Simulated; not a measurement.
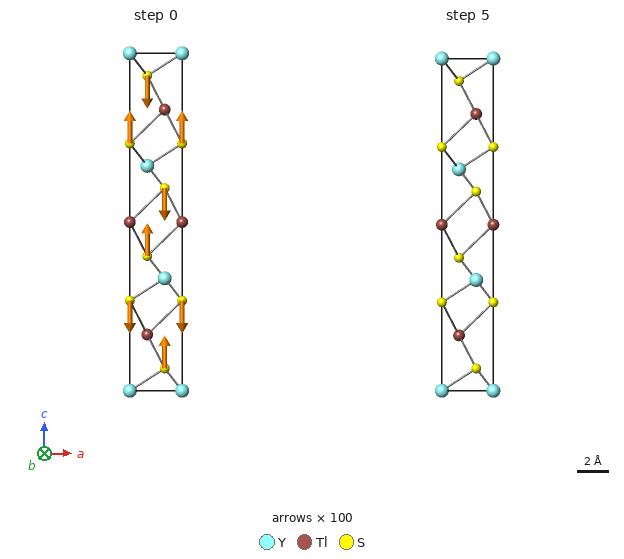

The structure of solid YTlS2 (set up in R-3m) before (left) and after (right) a relaxation, at one scale. The orange arrows give the displacements (the part carried along by the change of the cell is left out), magnified 100 times.

The picture is a ball-and-stick view of the conventional cell (3 times the calculation's cell), seen along the b axis. Lengths and directions refer to the drawn axes.

Theory: DFT PBEsol, scalar-relativistic, plane waves, PAW.

Input
```yaml
crystal:
  lattice:
    - [2.009912789, 1.1604236897, 7.48821955]
    - [-2.009912789, 1.1604236897, 7.48821955]
    - [0.0, -2.3208473795, 7.48821955]
  atoms:
    - { symbol: "Y", position: [0.0, 0.0, 0.0] }
    - { symbol: Tl, position: [0.5, 0.5, 0.5] }
    - { symbol: S, position: [0.73286528, 0.73286528, 0.73286528] }
    - { symbol: S, position: [0.26713472, 0.26713472, 0.26713472] }
basis:
  ecutwfc: 420
kpoints:
  mp_grid: { grid: [9, 9, 9] }
hamiltonian:
  xc: pbesol
scf:
  occupations: { method: gaussian, width: 0.02 }
output:
  forces: true
  stress: true
  eigenvalues: true
relax:
  adjacent_minimum: "off"
  f_tol: 0.005
  max_steps: 80
  cell: { stress_tol: 0.05 }
```

### Summarise the run.

After 4 accepted moves (5 points after the start) the energy has fallen by 7.8 meV per atom. Largest force component: 0.051 eV/Å at the start, under 0.0001 eV/Å at the end. The pressure goes from −2.17 to 0.00 GPa. At 1 point the geometry stayed and the basis and grid were re-selected for the new cell (energy shift of 0.1 meV per atom at most each time). The largest moves relative to the cell, 0.022 Å, are those of S3 and S4. S4 goes along −c. Tl and Y stay in place. The drawn cell changes as follows: a = b 4.020 → 3.962 Å (−1.4 %), c 22.465 → 22.115 Å (−1.6 %); the volume changes by −4.4 %. Some distances before and after: Tl2–S3 3.237 → 3.174 Å, Y1–S3 2.756 → 2.728 Å. The space group stays R-3m (No. 166). The run took roughly 70 core-seconds on a shared host.
